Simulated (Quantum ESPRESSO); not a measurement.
## Energy of Ge along an even scaling of the cell

System: Ge (P6₃mc, 4 atoms in the cell).
Method: Kohn-Sham DFT of a periodic cell, r2SCAN, SG15 PBE 1.2, no spin polarisation (Quantum ESPRESSO 7.5).

The 7 runs differ only in the geometry, by an even scaling of the cell at fixed fractional positions. The structure derives from a Materials Project entry.

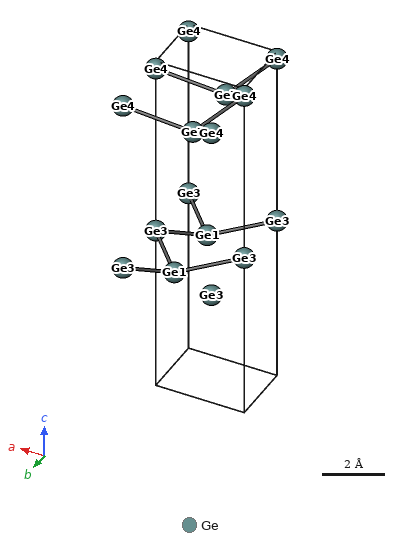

Figure 1. The structure of run 4 (ball-and-stick view of the cell of the calculation, repeated 1 × 2 × 1, seen at an oblique angle; atoms are numbered from 1 in the order of the input). An atom can appear more than once, as a periodic image.

**Input of run 4**
```
&CONTROL
  calculation = 'scf'
  prefix = 'pwscf'
  outdir = './tmp'
  pseudo_dir = './pseudo'
  tprnfor = .true.
  tstress = .true.
  disk_io = 'nowf'
/
&SYSTEM
  ibrav = 0
  nat = 4
  ntyp = 1
  ecutwfc = 70
  nbnd = 38
  input_dft = 'r2scan'
  occupations = 'smearing'
  smearing = 'fd'
  degauss = 0.00367493
  nosym = .true.
  nr1 = 48
  nr2 = 48
  nr3 = 120
/
&ELECTRONS
  conv_thr = 1d-08
  electron_maxstep = 120
  mixing_beta = 0.5
/
ATOMIC_SPECIES
Ge    72.6300 Ge_ONCV_PBE-1.2.upf
CELL_PARAMETERS angstrom
   4.0504045371    0.0000000000    0.0000000000
  -2.0252022685    3.5077532247    0.0000000000
   0.0000000000    0.0000000000   10.9933590000
ATOMIC_POSITIONS crystal
Ge     0.6666666667    0.3333333333    0.4148480000
Ge     0.3333333333    0.6666666667    0.9148480000
Ge     0.0000000000    0.0000000000    0.4774520000
Ge     0.0000000000    0.0000000000    0.9774520000
K_POINTS automatic
3 3 1 0 0 0
```

Command:
```bash
OMP_NUM_THREADS=1 mpirun -n 2 pw.x -in pw.in > pw.out
```

Run 3 differs from it as follows:
```diff
-   4.0504045371    0.0000000000    0.0000000000
-  -2.0252022685    3.5077532247    0.0000000000
-   0.0000000000    0.0000000000   10.9933590000
+   4.0232197949    0.0000000000    0.0000000000
+  -2.0116098974    3.4842105474    0.0000000000
+   0.0000000000    0.0000000000   10.9195758440
```

**Results, with one run withheld**

```csv
run,volume per atom (Å³),"free energy per atom, from the lowest run given (meV)",pressure (GPa)
1,36.705,0.00,−0.20
2,37.486,2.48,−0.84
3,38.267,?,?
4,39.048,15.85,−1.88
5,39.829,25.99,−2.30
6,40.610,38.00,−2.64
7,41.391,51.48,−2.89
```

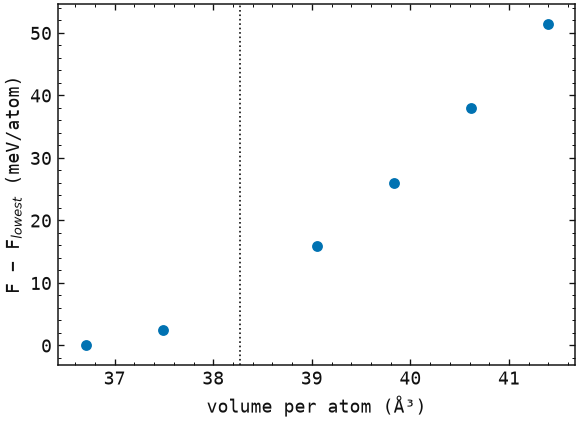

Figure 2. Free energy per atom of the runs given; the dotted line marks run 3.

Estimate the energy of run 3 from the others.

A cubic polynomial in V^(−2/3) (the Birch–Murnaghan form), fitted to the 6 runs given, misses them by at most 0.03 meV per atom. With x = V^(−2/3) − 0.08678 Å⁻², it reads F = 16.684 − 8053.4 x + 9.1375e+05 x² + 1.2916e+07 x³ (meV per atom). At run 3 it gives 7.89 meV per atom, and the run itself gives 7.90. The slope of the fit gives a pressure −dF/dV of −1.39 GPa there, and the run prints −1.40 GPa. The fit has no minimum inside this range.

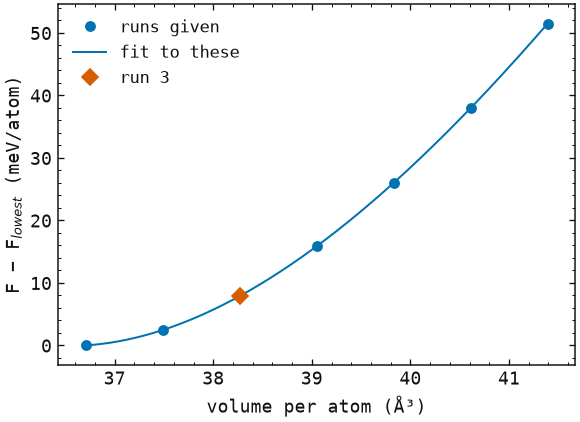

Figure 3. The fit and the withheld run.

**Some lines of the output (run 3)**
```
[...]
     total energy              =    -562.47327313 Ry
     total energy              =    -562.47385233 Ry
     total energy              =    -562.47418217 Ry
     total energy              =    -562.47394321 Ry
     total energy              =    -562.47443426 Ry
     total energy              =    -562.47446071 Ry
     total energy              =    -562.47446202 Ry
     total energy              =    -562.47446205 Ry
     total energy              =    -562.47446211 Ry
     the Fermi energy is     4.2677 ev
!    total energy              =    -562.47446211 Ry
     The total energy is F=E-TS. E is the sum of the following terms:
     Computing stress (Cartesian axis) and pressure
          total   stress  (Ry/bohr**3)                   (kbar)     P=      -13.97
```

Notes: Further notes kept with the run: potentials made for another functional. Notes on the run: negative rho. Points of doubt noted for this run: coarse mesh; potentials made for another functional. The k-point mesh may be coarse for a cell of this size, so the results may not be converged.

Timing: 7 timed runs behind this (r2SCAN single point; inputs of 4 atoms) took 89 s to 2.2 min of wall time each (median 98 s), on 2 MPI ranks of Arm Neoverse V1. The hosts were shared with other jobs, which can slow a run.
